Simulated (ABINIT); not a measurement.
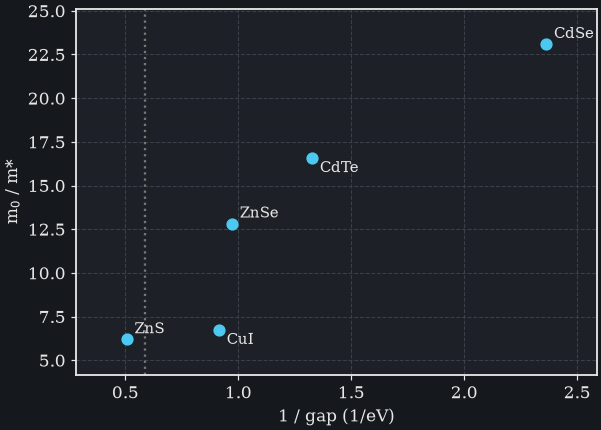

Inverse electron mass at the conduction-band bottom at Γ (harmonic mean of the principal masses, from density-functional perturbation theory in ABINIT) against the inverse direct gap on the same cell, functional and potentials, for zincblende compounds. No spin polarisation, no spin-orbit coupling; potentials: PseudoDojo NC SR LDA v0.4.1 standard, PseudoDojo NC SR PBE v0.4.1 standard, PseudoDojo NC SR PBEsol v0.4 stringent and PseudoDojo NC SR PBEsol v0.4.1 standard.

| compound | functional | a (Å) | gap at Γ (eV) | m*/m0 |
| --- | --- | --- | --- | --- |
| CdSe | PBEsol | 6.141 | 0.423 | 0.043 |
| CdTe | PBEsol | 6.410 | 0.753 | 0.060 |
| ZnSe | LDA | 5.668 | 1.028 | 0.078 |
| CuI | PBE | 6.063 | 1.093 | 0.149 |
| ZnS | PBEsol | 5.404 | 1.975 | 0.161 |

GaN (PBEsol, a = 4.507 Å) has a gap of 1.705 eV (dotted line). Estimate its electron mass.

The two-band k·p rule m0/m* = 1 + Ep/Eg turns each pair into an energy Ep: CdSe 9.3, CdTe 11.7, ZnSe 12.2, CuI 6.3 and ZnS 10.3 eV, with a median of 10.3 eV. Ep varies from compound to compound, so the gap fixes the mass only roughly. With the median, m*/m0 = 1/(1 + 10.3/1.705) = 0.142. The run gives 0.154 (Ep = 9.4 eV), so the estimate is 8 % low.

This Ep is only what the two-band rule gives at this level of theory; tabulated Kane energies are larger. An understated gap makes such a mass too light. Spin-orbit coupling is left out, which matters for I, Te and Se. The usual form of CdSe is wurtzite, though both occur. The usual form of GaN is wurtzite.

Time and hardware: 12 timed runs behind this (inputs of 2 atoms) took 15 s to 3.5 min of wall time each (median 72 s), on 1 to 4 threads or MPI ranks of various AMD EPYC, Arm Neoverse and Intel Xeon processors. For example: LDA single point, 15 s on 4 MPI ranks; PBEsol single point (4 runs), 18 to 91 s each on 1 to 4 threads or MPI ranks; PBE single point, 2 min on one thread. Launch command of the longest: `abinit run.abi > log 2>&1`. Each time covers all that its run computed. The hosts were shared with other jobs.
